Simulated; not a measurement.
## Energy of WN₂ along a shift of atoms along one path

System: WN₂ (Pm, 6 atoms in the cell).
Method: DFT PBEsol, scalar-relativistic, plane waves, PAW, no spin polarisation.

The 6 runs differ only in the geometry, by a shift of atoms along one path in a fixed cell. The shift s is measured from run 4: W1 moves along the Cartesian direction (1.00, 0.00, 0.00). The structure derives from a Materials Project entry.

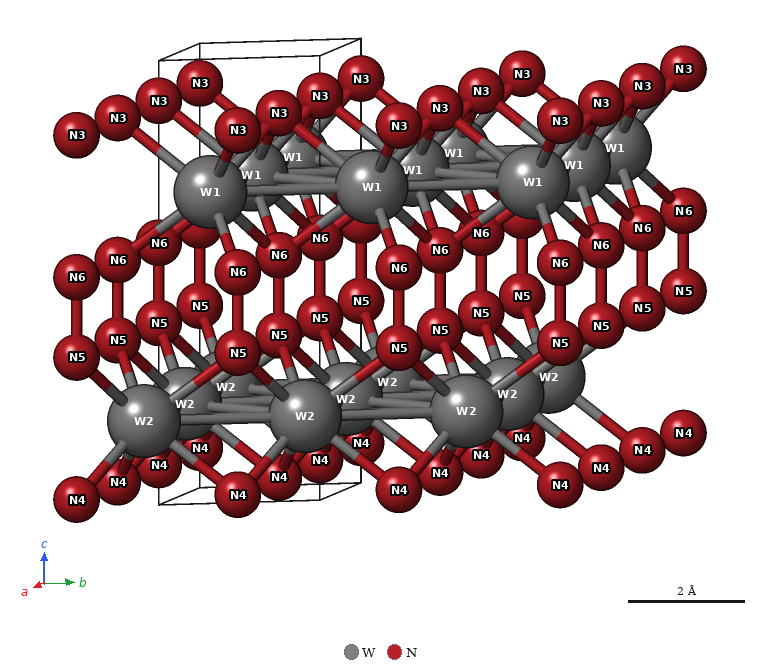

Figure 1. The structure of run 4 (ball-and-stick view of the cell of the calculation, repeated 3 × 3 × 1, seen slightly off an axis; atoms are numbered from 1 in the order of the input).

### Input of run 4
```yaml
crystal:
  lattice:
    - [2.9015180686, 0.0, 0.0]
    - [-1.4507590343, 2.5127883569, 0.0]
    - [0.0, 0.0, 7.7396010868]
  atoms:
    - { symbol: W, position: [0.3591818713, 0.6666666667, 0.75] }
    - { symbol: W, position: [0.6666666667, 0.3333333333, 0.25] }
    - { symbol: "N", position: [0.0, 0.0, 0.9098686533] }
    - { symbol: "N", position: [0.0, 0.0, 0.0901313467] }
    - { symbol: "N", position: [0.0, 0.0, 0.4098686533] }
    - { symbol: "N", position: [0.0, 0.0, 0.5901313467] }
basis:
  ecutwfc: 420
kpoints:
  mp_grid: { grid: [12, 12, 4] }
hamiltonian:
  xc: pbesol
scf:
  occupations: { method: gaussian, width: 0.05 }
output:
  forces: true
  stress: true
  eigenvalues: true
```

Command:
```bash
dft run input.yaml --threads 1 --pin off --max-ram 2560MiB --backend cpu --events-out ev --progress --plain --runs-dir out
```

Lattice vectors (Å) and fractional positions of run 4:
```
   2.901518    0.000000    0.000000
  -1.450759    2.512788    0.000000
   0.000000    0.000000    7.739601
W   0.359182  0.666667  0.750000
W   0.666667  0.333333  0.250000
N   0.000000  0.000000  0.909869
N   0.000000  0.000000  0.090131
N   0.000000  0.000000  0.409869
N   0.000000  0.000000  0.590131
```

Run 3 differs from it as follows:
```diff
-    - { symbol: W, position: [0.3591818713, 0.6666666667, 0.75] }
+    - { symbol: W, position: [0.350565692, 0.6666666667, 0.75] }
```

### Results, with one run withheld

```csv
run,shift s of W1 (Å),"free energy per atom, from the lowest run given (meV)",pressure (GPa),gap on the mesh (eV),force along the path (eV/Å)
1,−0.1750,21.47,0.95,1.25,2.737
2,−0.0500,0.00,0.06,1.31,−0.690
3,−0.0250,?,?,?,?
4,0.0000,11.47,0.53,1.29,−2.060
5,0.0500,34.26,1.48,1.15,−3.404
6,0.1000,68.07,2.91,0.90,−4.699
```

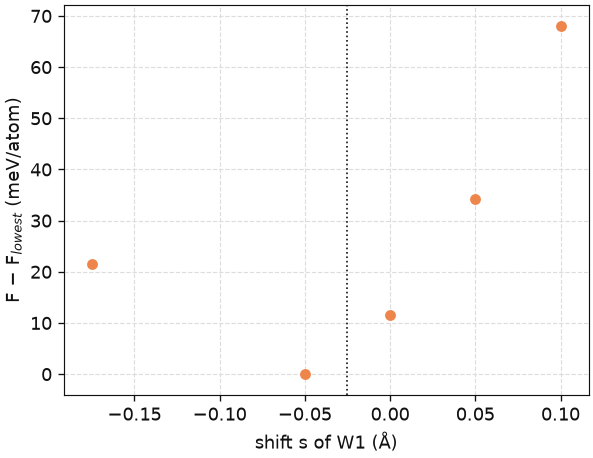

Figure 2. Free energy per atom of the runs given; the dotted line marks run 3.

What should run 3 give?

A cubic polynomial in the coordinate, fitted to the 5 runs given, misses them by at most 0.02 meV per atom. With x = s + 0.0150, it reads F = 6.8541 + 275.45 x + 2258.4 x² − 212.99 x³ (meV per atom). At run 3 it gives 4.33 meV per atom, and the run itself gives 4.31. The slope of the fit gives a force −dF/ds of −1.381 eV/Å along the path (summed over the atoms that move), and the printed forces give −1.377 eV/Å. The fit has its minimum at s = −0.0755 Å. The gap on the mesh lies between 0.90 eV (run 6) and 1.31 eV (run 2); run 3 has 1.30 eV. These are gaps of this functional on this mesh, which can miss the band edges; they aren't the measured gap.

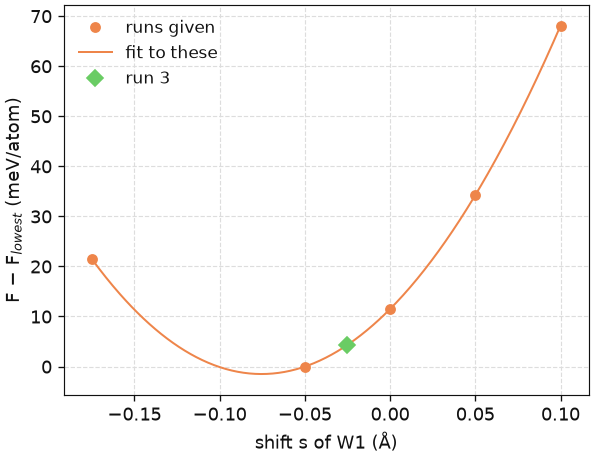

Figure 3. The fit and the withheld run.

### Output, shortened to warnings, some set-up lines, iterations and results (run 3)
```
Basis set: ecut = 420 eV, 1105 PW (Γ), exchange–correlation on 40×40×108 points (8 copies of the dense FFT grid, shifted against one another)
Symmetry: 2 space group operations
k-points: 222 of 576 (time reversal used)
Initial density: superposition of atomic densities (neutral atoms: chi_scale 0, normalization atom), corrected by the library's trained network
[...]
SCF iter   1: F=—  HF=-22029.912641 eV  |F-HF|=—  |Δ(HF+E_count)|=         —  Δρ=2.37e-2  dr2=3.07e-1  ethr=1.77e-3  ⟨swp⟩=6.0  Hψ=29480  notcnv=0
SCF iter   2: F=—  HF=-22029.864338 eV  |F-HF|=—  |Δ(HF+E_count)|=   4.83e-2  Δρ=9.62e-3  dr2=5.36e-2  ethr=6.40e-4  ⟨swp⟩=1.9  Hψ=9209  notcnv=0  defer=350
SCF iter   3: F=—  HF=-22029.854846 eV  |F-HF|=—  |Δ(HF+E_count)|=   9.49e-3  Δρ=1.62e-3  dr2=1.27e-3  ethr=1.12e-4  ⟨swp⟩=2.0  Hψ=9458  notcnv=0  defer=351
SCF iter   4: F=—  HF=-22029.854620 eV  |F-HF|=—  |Δ(HF+E_count)|=   2.26e-4  Δρ=2.16e-4  dr2=2.23e-5  ethr=2.65e-6  ⟨swp⟩=2.0  Hψ=9230  notcnv=0  defer=129
SCF iter   5: F=—  HF=-22029.854620 eV  |F-HF|=—  |Δ(HF+E_count)|=   6.37e-7  Δρ=6.12e-5  dr2=2.03e-6  ethr=4.66e-8  ⟨swp⟩=2.2  Hψ=10432  notcnv=0  defer=129
SCF iter   6: F=-22029.854621 eV  HF=-22029.854621 eV  |F-HF|=1.49e-8  |Δ(HF+E_count)|=   9.57e-7  Δρ=1.08e-5  dr2=4.06e-8  ethr=2.08e-10  ⟨swp⟩=7.4  Hψ=32628  notcnv=0
SCF 1 converged in 6 iterations: F = -22029.854621 eV  dr2 = 4.06e-8
SCF converged after 6 iterations
Free energy (F): -22029.854621 eV
Harris-Foulkes:  -22029.854621 eV  (|F-HF|=1.49e-8)
Internal energy: -22029.854621 eV  (E = F + TS)
E sigma→0 (E₀):  -22029.854621 eV
Fermi energy:    18.442082 eV
--- Per-component energies (eV) ---
  E_band       = -163.730865
  E_kinetic    = 1433.000840
  E_local      = -2091.736802  (includes V_loc(G=0)·N_el)
  E_nonlocal   = 186.027629
  E_hartree    = 711.470433
  E_xc         = -769.647162
  E_vxc        = -782.741023  (∫ρ·V_xc dr)
  E_paw        = -17362.132966  (= ΣΔE_a)
  E_vpaw       = -331.220436  (= ΣTr[D̂ρ^β])
  E_aug_tail   = 0.000255  (compensation charges beyond the density's cutoff)
  E_ewald      = -4137.392828
  E_core_change = 0.555980  (= ΣΔE_core)
  E_smearing   = -0.000000  (= −TS)
  E_closure    = 0.000000  (closes the sum)
  Σ components = -22029.854621   (vs F -22029.854621, Δ=0.00e0)
--- Forces (eV/Å), atoms counted from 1 ---
  atom   1  W     -1.37737173    -0.02368374     0.00000000
  atom   2  W      0.01643451     0.00013351    -0.00000000
  atom   3  N      0.67727534     0.01204261     0.04976900
  atom   4  N      0.00319198    -0.00026739    -0.00283960
  atom   5  N      0.00319198    -0.00026739     0.00283960
  atom   6  N      0.67727534     0.01204261    -0.04976900
  max |Σ_I F_I| component: 2.57e-6 eV/Å
--- Stress (GPa, compression-positive) ---
        0.177286       0.797646      -0.000000
        0.797646       0.195404      -0.000000
       -0.000000      -0.000000       0.333283
  P = ⅓ Tr σ = 0.2353 GPa (2.353 kbar)
```

Notes: Spin–orbit coupling is left out, which matters for W.

Cost: 6 timed runs behind this (PBEsol single point; inputs of 6 atoms) took 22 to 26 s of wall time each (median 24 s), on one thread of Intel Xeon Platinum 8375C (Ice Lake). The hosts were shared, and the program was a development build.
